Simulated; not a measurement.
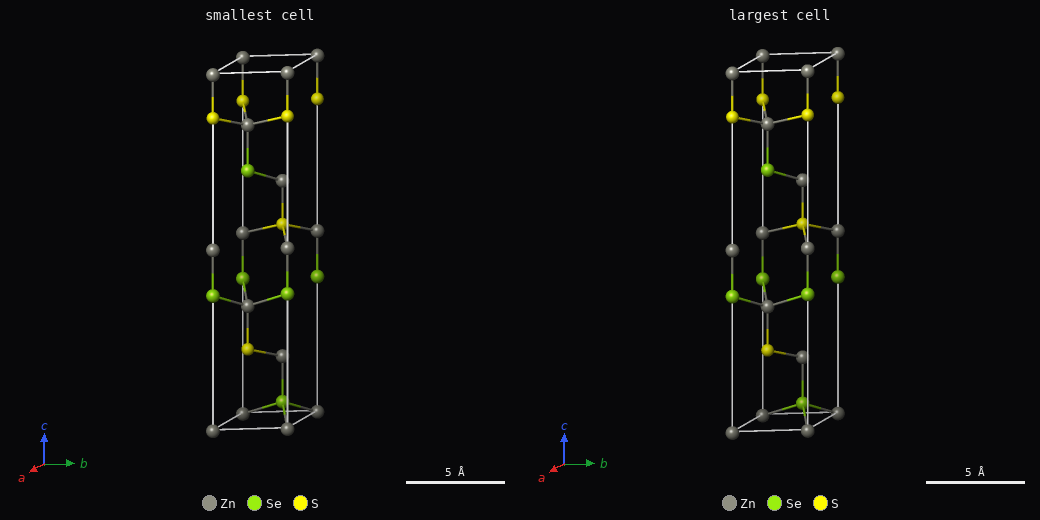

Zn₂SeS, space group R3m (No. 160), relaxed (cell and atoms, zero pressure) with four choices of dispersion term on top of PBEsol; the smallest and the largest of the relaxed conventional cells are drawn to one scale (sticks follow a distance rule). The start was a structure listed in the Materials Project. It needn't be the stable form of this composition.

Alike in all runs: unnamed code; functional PBEsol; potentials built-in PAW; cutoff 420 eV; k mesh 8 × 8 × 8 on the run's cell of 4 atoms; occupations fermi-dirac, width 0.05 eV; no spin polarisation; no spin-orbit coupling.

| level | volume (Å³/atom) | a (Å) | c (Å) | gap (eV) |
| --- | --- | --- | --- | --- |
| D3(BJ) | ? | ? | ? | ? |
| D4 | 20.36 | 3.860 | 18.936 | 1.49 |
| none | 20.74 | 3.884 | 19.051 | 1.43 |
| D3(BJ)-ATM | 20.23 | 3.852 | 18.896 | 1.52 |

What does D3(BJ) give?

Answer. Volume 20.14 Å³/atom; a 3.846 Å; c 18.868 Å; gap 1.53 eV. That is the smallest volume of all.

Order the levels by the relaxed volume, smallest first.

Answer. D3(BJ) (20.14 Å³/atom), D3(BJ)-ATM (20.23 Å³/atom), D4 (20.36 Å³/atom), none (20.74 Å³/atom). Rows within a few tenths of a per cent can't be told apart.

Gaps are the least found among the computed k-points; where the band edges lie elsewhere, the true gap is smaller, at times by an eV.

Caveat: the plane-wave basis is chosen anew once the cell has moved, so the energies of steps on either side of that aren't comparable; semilocal functionals give gaps below the measured ones.

Time and hardware: 4 timed runs behind this (inputs of 4 atoms) needed 15 to 21 s of wall time each, on 2 threads of Intel Xeon 6975P-C (Granite Rapids). Of these: PBEsol cell relaxation, 15 s; PBEsol+D4 cell relaxation, 19 s; PBEsol+D3(BJ) cell relaxation, 21 s. Each time covers all that its run computed. The hosts were shared, so the times are rough. The program was a development build.
